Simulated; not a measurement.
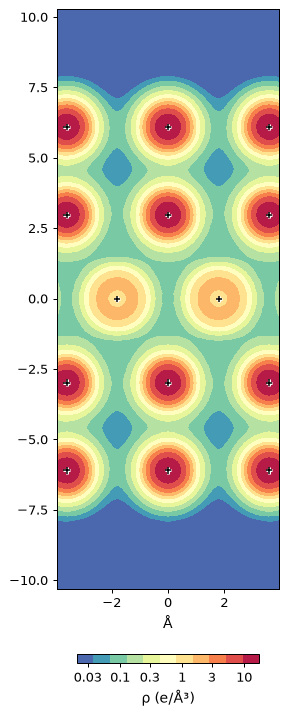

The valence pseudo-density on a plane through atoms (crosses mark nuclei in the plane).

Computed with DFT PBE, scalar-relativistic, plane waves, PAW.

Candidates:
A. LaHg2 (slab), a = 5.09 Å, b = 3.60 Å, c = 26.76 Å, α = 90.00°, β = 90.00°, γ = 90.00°. Built by placing these elements on a known structure type; computed without spin polarisation.
B. Si2W (slab), a = 3.23 Å, b = 4.55 Å, c = 25.96 Å, α = 90.00°, β = 90.00°, γ = 110.79°. 
C. LaAg, a = 3.83 Å, b = 3.83 Å, c = 3.83 Å, α = 90.00°, β = 90.00°, γ = 90.00°. Space group Pm-3m; a generated structure, not necessarily the stable one; built by placing these elements on a known structure type.

Which system is this?

Candidate A: LaHg2 on the (100) plane of the calculation cell, a cut from vacuum to vacuum, which holds Hg and La. La–La (3.60 Å): ρ is about 0.11 e/Å³ halfway. Hg–Hg (3.12 Å): ρ at the midpoint is about 0.19 e/Å³.

Time and hardware: 3 timed runs behind this (inputs of 2 to 12 atoms) needed 12 s to 4.8 min of wall time each, on 2 to 4 threads of various Arm Neoverse and Intel Xeon processors. The hosts were shared, so the times are rough. The program was a development build.
